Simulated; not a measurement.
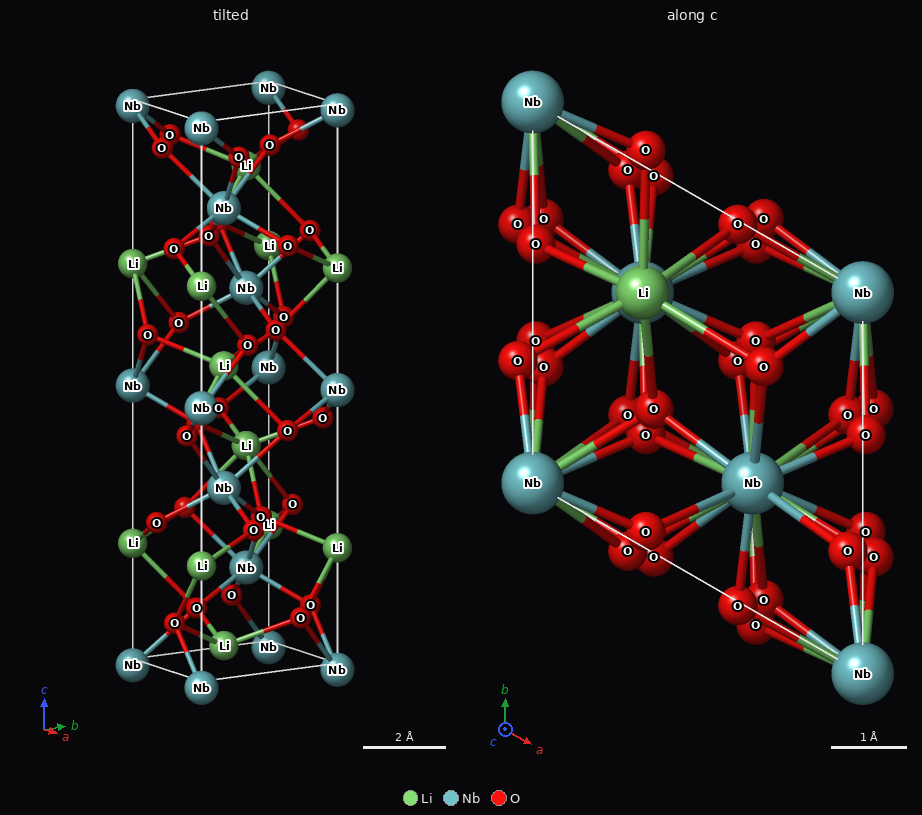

Ball-and-stick representation of a periodic structure, projected slightly off an axis and along the c axis. Lines trace the edges of the conventional unit cell.

LiNbO$_{3}$, space group R3c (No. 161), a = 5.137 Å, b = 5.137 Å, c = 13.884 Å, α = 90.00°, β = 90.00°, γ = 120.00°. The model was built from a structure listed in the Materials Project. Earlier steps of the study may have refined or changed the cell and positions. It went into a calculation with the program.

This one geometry was computed with an electronic-structure code (DFT, plane waves, PAW) at five levels of theory: PBE0, PBE, r2SCAN, PBE with spin-orbit coupling and HSE06. It was relaxed beforehand with r2SCAN.

Which level gives the highest pressure at this volume, and what does that say about its equilibrium volume?

Answer. Highest: PBE (4.3 GPa) and PBE with spin-orbit coupling (4.2 GPa), which points to the largest equilibrium volume. Lowest, with the smallest volume: PBE0 (-2.9 GPa) and HSE06 (-2.9 GPa). Levels within 0.5 GPa of each other can't be told apart.

How does the band gap change with the level of theory?

Answer. PBE with spin-orbit coupling: a gap of 3.55 eV, indirect; PBE: a gap of 3.59 eV, indirect; r2SCAN: a gap of 4.00 eV, indirect; HSE06: a gap of 5.03 eV, indirect; PBE0: a gap of 5.79 eV, indirect.

Collect the results in a table.

Answer.
| level | cutoff (eV) | k-mesh of the run's cell | gap (eV) | pressure (GPa) |
| --- | --- | --- | --- | --- |
| PBE0 | 420 | 4×4×2 | 5.79 | -2.9 |
| PBE | 420 | 6×6×4 | 3.59 | 4.3 |
| r2SCAN | 500 | 6×6×4 | 4.00 | 0.0 |
| PBE with spin-orbit coupling | 420 | 6×6×4 | 3.55 | 4.2 |
| HSE06 | 420 | 4×4×2 | 5.03 | -2.9 |

Gaps are taken on the k-mesh, the band path or extra points of each run.

Timing: 5 timed runs behind this (inputs of 20 atoms) took 9 s to 1.7 min of wall time each (median 14 s), on one NVIDIA H100 GPU, with 2 threads of AMD EPYC 7R13 (Zen 3). Of these: PBE band structure, 9 s; r2SCAN single point, 12 s; PBE0 single point, 96 s; HSE06 single point, 1.7 min. This isn't a like-for-like benchmark. The hosts were shared, so the times are rough. The program was a development build.
